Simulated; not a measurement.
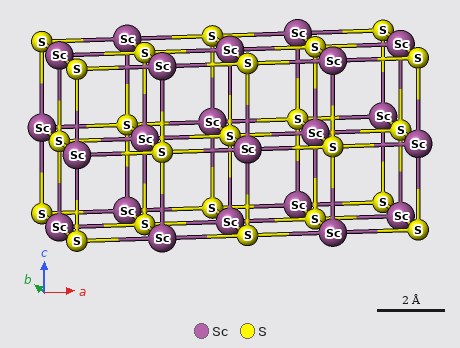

This is the input geometry for a relaxation of crystalline ScS (a generated structure, set up in Fm-3m). Style: ball-and-stick. Shown: the conventional cell (4 times the calculation's cell), repeated 2 × 1 × 1 with one cell outlined, slightly off an axis. Lengths and directions refer to the drawn axes.

Case: Y → Sc on all its sites, cell and atoms relaxed.

All numbers below come from DFT r2SCAN, scalar-relativistic, plane waves, PAW.

The input:
```yaml
crystal:
  lattice:
    - [0.0, 2.6341936429, 2.6341936429]
    - [2.6341936429, 0.0, 2.6341936429]
    - [2.6341936429, 2.6341936429, 0.0]
  atoms:
    - { symbol: Sc, position: [0.5, 0.5, 0.5] }
    - { symbol: S, position: [0.0, 0.0, 0.0] }
basis:
  ecutwfc: 500
kpoints:
  mp_grid: { grid: [14, 14, 14] }
hamiltonian:
  xc: r2scan
scf:
  occupations: { method: gaussian, width: 0.1 }
output:
  forces: true
  stress: true
  eigenvalues: true
relax:
  adjacent_minimum: "off"
  f_tol: 0.01
  max_steps: 60
  cell: { stress_tol: 0.1 }
```

Run as
```bash
dft run input.yaml --threads 1 --pin off --max-ram 2560MiB --backend cpu --events-out ev --progress --plain --runs-dir out
```

What does the optimiser find from here?

Answer. No atom moves by more than 0.005 Å relative to the cell. The volume changes by −3.3 %, with a = b = c 5.268 → 5.210 Å (−1.1 %). Among the contacts that change: Sc1–S2 2.634 → 2.605 Å. The space group stays Fm-3m (No. 225). After 2 accepted moves (3 points after the start) the energy has fallen by 6.5 meV per atom. All forces vanish by symmetry, so only the cell relaxes. Pressure: −3.35 GPa at the start and −0.06 GPa at the end. The SCF was repeated once at an unchanged geometry on a basis and grid sized afresh for the cell, which shifted the energy by 0.2 meV per atom at most.

Step by step:

| step | E − E(0), meV/atom | pressure, GPa | volume, Å³/atom | note |
| --- | --- | --- | --- | --- |
| 0 | 0.00 | -3.35 | 18.279 |  |
| 1 | -6.34 | 0.99 | 17.511 |  |
| 2 | -6.77 | -0.05 | 17.680 |  |
| 3 | -6.55 | -0.06 | 17.680 | same geometry, new basis |

The end point in the same view:

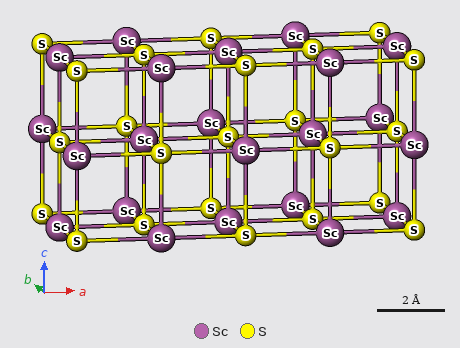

The r2SCAN cell relaxation behind this (2 atoms in its input) took 35 s (wall time) on one thread of Arm Neoverse V1, with a peak memory of 0.48 GiB. The host was shared, so the time is rough. The program was a development build.
